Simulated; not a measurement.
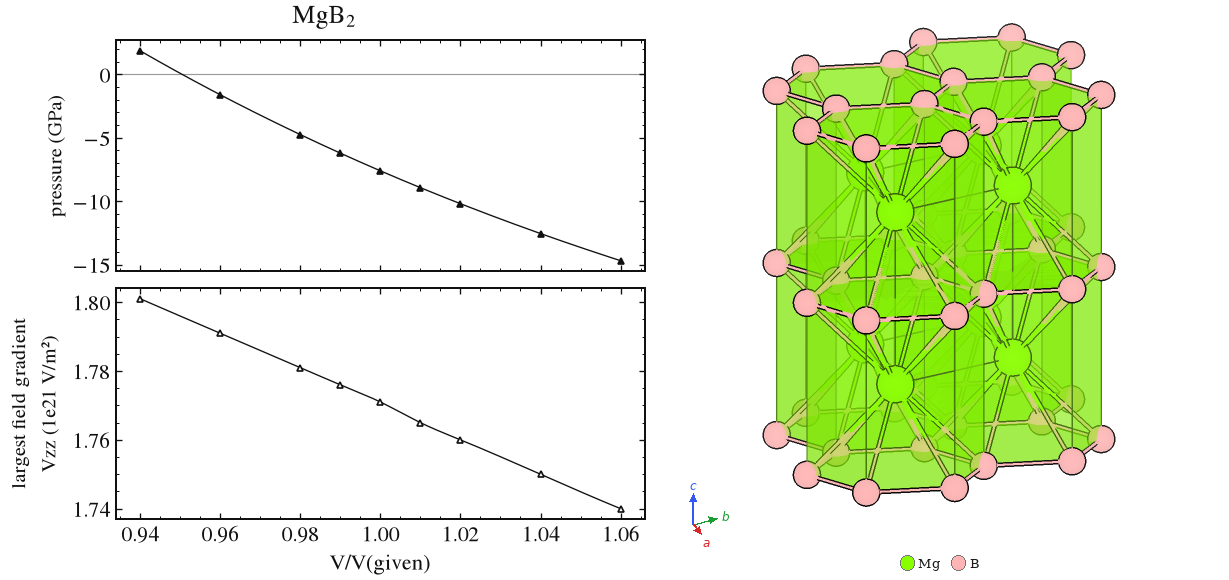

The picture above shows the pressure and largest field gradient Vzz against V/V(given) for MgB₂, space group P6/mmm (No. 191). The conventional cell is drawn beside the plot.

Starting cell:
```
Mg B
1.0
     3.08500    0.00000    0.00000
    -1.54250    2.67169    0.00000
     0.00000    0.00000    3.52300
Mg B
1 2
Direct
  0.00000 0.00000 0.00000
  0.33333 0.66667 0.50000
  0.66667 0.33333 0.50000
```

Method: periodic Kohn-Sham DFT of a crystal at fixed atoms, scaled to the stated factor times the given cell; pressure positive in compression. Level: LDA.

| setting | value |
| --- | --- |
| method | frozen-core PAW |
| relativity | scalar |
| k mesh | 12×12×9 |
| occupations | Fermi–Dirac |
| smearing width | 0.05 eV |
| wave cutoff | 420 eV |
| PAW set | soft_2 |

V(given) is 9.68 Å³/atom.

What does the pressure do across the range?

It falls from 1.9 GPa at V/V(given) 0.94 to −14.7 GPa at 1.06, and changes sign near 0.95.

What does the largest field gradient Vzz do across the range?

It falls from 1.801 1e21 V/m² at V/V(given) 0.94 to 1.740 1e21 V/m² at 1.06.

Note: PAW files made with PBE; no gap: field gradients move with the k mesh; the atomic fractions, and in a volume scan the shape, are frozen while scaling, which makes layered, chain and framework solids too stiff.

Run times: 9 timed runs behind this (inputs of 3 atoms) took 1.8 to 16 s of wall time each (median 1.9 s), on one thread of Intel Xeon Platinum 8488C (Sapphire Rapids). Launch command: `dft run input.yaml --threads 1 --pin off --max-ram 6144MiB --backend cpu --events-out ev --progress --plain --runs-dir out`. The hosts were shared, so the times are rough. The program was a development build.
